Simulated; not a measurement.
# A point defect in Zn3InGaO6: what the electrons do

Supercell: a = 6.67 Å, b = 6.67 Å, c = 14.17 Å, α = 83.24°, β = 83.24°, γ = 60.00°.

Level of theory: DFT PBE, scalar-relativistic, plane waves, PAW.

Core electrons are frozen (PAW), so the maps are meaningful between the atoms, not at the nuclei.

### 1. The defect

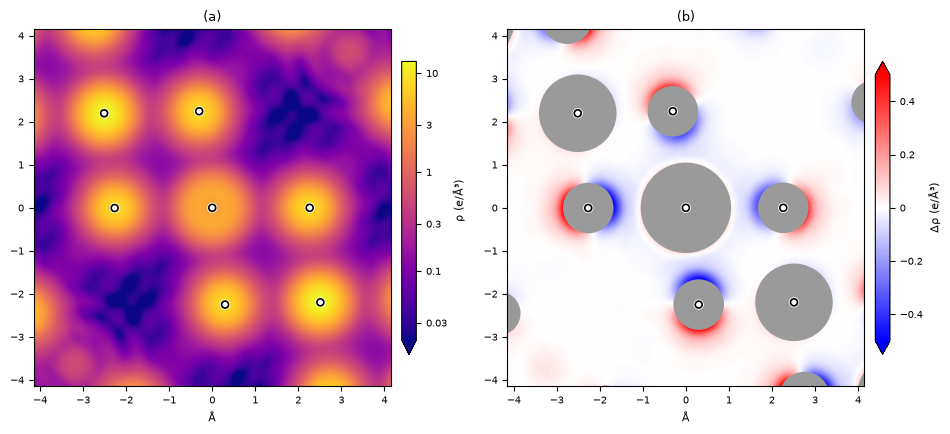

A point defect in Zn3InGaO6, in a 44-site supercell (relaxed): (a) valence pseudo-density and (b) its difference from the perfect crystal, on a plane through the defect site (centre) and two of its neighbours; periodic copies of the defect may show near the edges. Circles mark nuclei; grey discs cover the cores in (b).

Host space group R3m; k mesh 2×2×1, Gaussian smearing of 0.05 eV; spin-polarised. The host cell comes from a database of computed structures, not from a measurement. Periodic copies of the defect are only 6.7 Å apart, so its states may overlap. The defect started at one place with small seeded moments; other sites and spin states weren't tried.

Q: Which defect is it: interstitial Li, Y on an indium site or an oxygen vacancy?

A: Y on an indium site: the site holds an atom whose density differs from that of its host twins. Counted by group, the number of valence electrons is unchanged (the map also holds the semicore shells that the PAW files keep).

### 2. States near the Fermi level

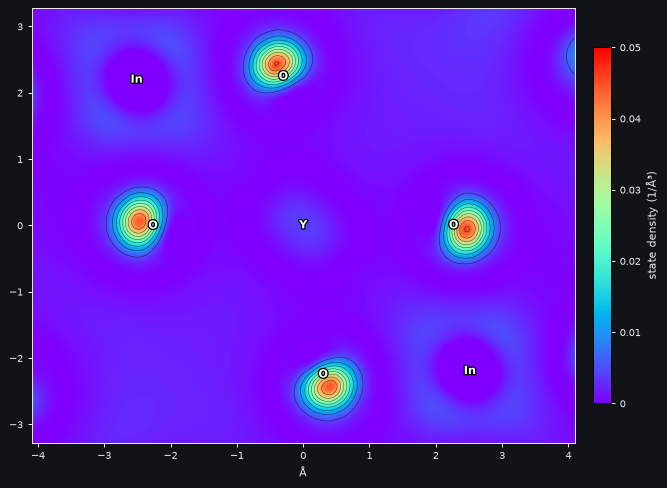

Y on an indium site in Zn3InGaO6 (44-site supercell, relaxed). Density of the Kohn–Sham states between +0.56 and +1.17 eV from the Fermi level (set midway between the highest filled and lowest empty level), scaled to one electron: a map on a plane through the defect site (centre) and two of its neighbours; periodic copies of the defect may show near the edges.

Q: Is this a localised defect state, and where does it sit?

A: The state is spread over much of the cell: about 15 % lies on the seven atoms within 2.3 Å of the site, out of 44.
Shares are sums over atomic cells sized by the Bader volumes.
Projected on a minimal set of atomic orbitals, a measure other than the cells, its character is Zn 4s (40 %), O 2s (30 %) and Ga 4s (15 %).
The window holds 0.5 one-electron states a cell.
The perfect supercell's gap on this k mesh is 0.9 eV (semilocal functionals narrow gaps, and a coarse mesh can miss the band edges).

### 3. Changing the charge

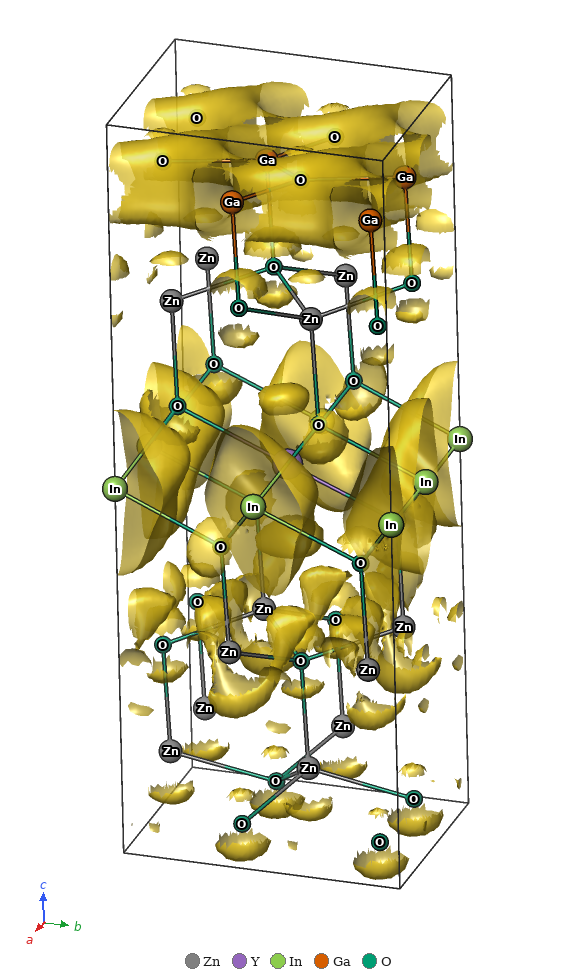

Y on an indium site in Zn3InGaO6 (44-site supercell, charge −1 at the neutral defect's positions). Change of density from the neutral defect, for each electron added, positive where density is gained: yellow surfaces at +0.003, none at −0.003 1/Å³, in the supercell (defect at the centre) seen slightly off an axis (the regions close to the nuclei are left out). Cores are masked to 0.8 Å (Zn), 1.0 Å (Y), 0.9 Å (In), 0.8 Å (Ga) and 0.6 Å (O).

Host space group R3m; k mesh 2×2×1, Gaussian smearing of 0.05 eV; spin-polarised; the charge is compensated by a uniform background, with no correction for the cell's size. The host cell comes from a database of computed structures, not from a measurement. Periodic copies of the defect are only 6.7 Å apart, so its states may overlap. The defect started at one place with small seeded moments; other sites and spin states weren't tried.

Q: Where does the charge come from or go?

A: The map is the change of the whole density, so it holds the host's screening as well as the carrier: under 10 % of it stands above the even share that like atoms far from the site hold, and about 15 % lies on the seven atoms within 2.3 Å of the site, out of 44. Shares are sums over atomic cells sized by the Bader volumes. Neither charge state keeps a moment in this calculation; in the one with an odd electron count both spins share partly filled bands, which isn't shown to be the ground state. The charged cell has no gap at its Fermi level and the moment changes by less than the charge: the charge is exchanged largely with partly filled bands or levels, so in this small cell it isn't a clean charge state of the defect, whatever the isolated defect does.

Run times: 4.5 min (neutral defect), 18 s (perfect supercell), 5 min (state densities) and 4.6 min (charged defect), on 4 threads of Arm Neoverse N1 (shared host).
